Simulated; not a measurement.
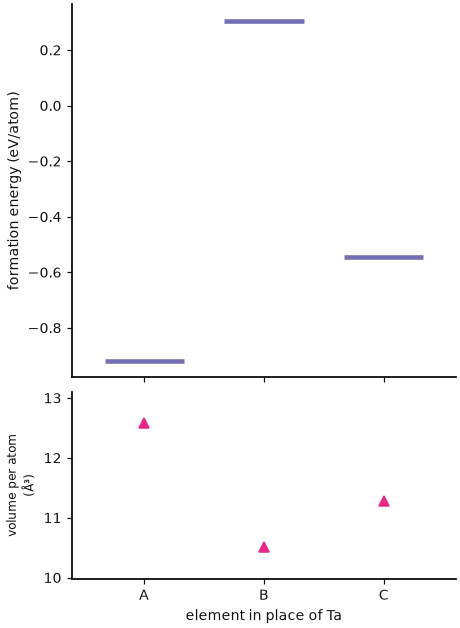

Plotted: formation energies of the crystals made by putting other elements on the sites of Ta, with the volume per atom below, for TaC, space group Fm-3m (No. 225). The labels are replaced by letters. In alphabetical order the cases are: Hf; Nb; W.

The given structure:
```cif
data_structure
_symmetry_space_group_name_H-M 'P 1'
_symmetry_Int_Tables_number 1
_cell_length_a 3.1646
_cell_length_b 3.1646
_cell_length_c 3.1646
_cell_angle_alpha 60.000
_cell_angle_beta 60.000
_cell_angle_gamma 60.000
_cell_volume 22.41
loop_
_atom_site_label
_atom_site_type_symbol
_atom_site_fract_x
_atom_site_fract_y
_atom_site_fract_z
_atom_site_occupancy
Ta1 Ta 0.00000 0.00000 0.00000 1
C1 C 0.50000 0.50000 0.50000 1
```

Computed with an electronic-structure code: elements put in turn on all sites of one element of the given relaxed cell, each crystal relaxed again keeping its symmetry; energy over elements is per atom, over the elements' standard states; plane waves with PAW datasets, Γ-centred k mesh; energies extrapolated to zero smearing. Level: PBE, no spin polarisation.

- wave cutoff: 420 eV

Which letter stands for which element in place of Ta?

A: Hf (−0.9176 eV/atom); B: W (0.3033 eV/atom); C: Nb (−0.5436 eV/atom).

Time and hardware: 4 timed runs behind this (PBE cell relaxation; inputs of 2 atoms) took 8.9 to 17 s of wall time each, on one thread of Arm Neoverse V2 or Intel Xeon Platinum 8488C (Sapphire Rapids). Launch command: `dft run input.yaml --threads 1 --pin off --max-ram 2560MiB --backend cpu --events-out ev --progress --plain --runs-dir out`. The hosts were shared, and the program was a development build.
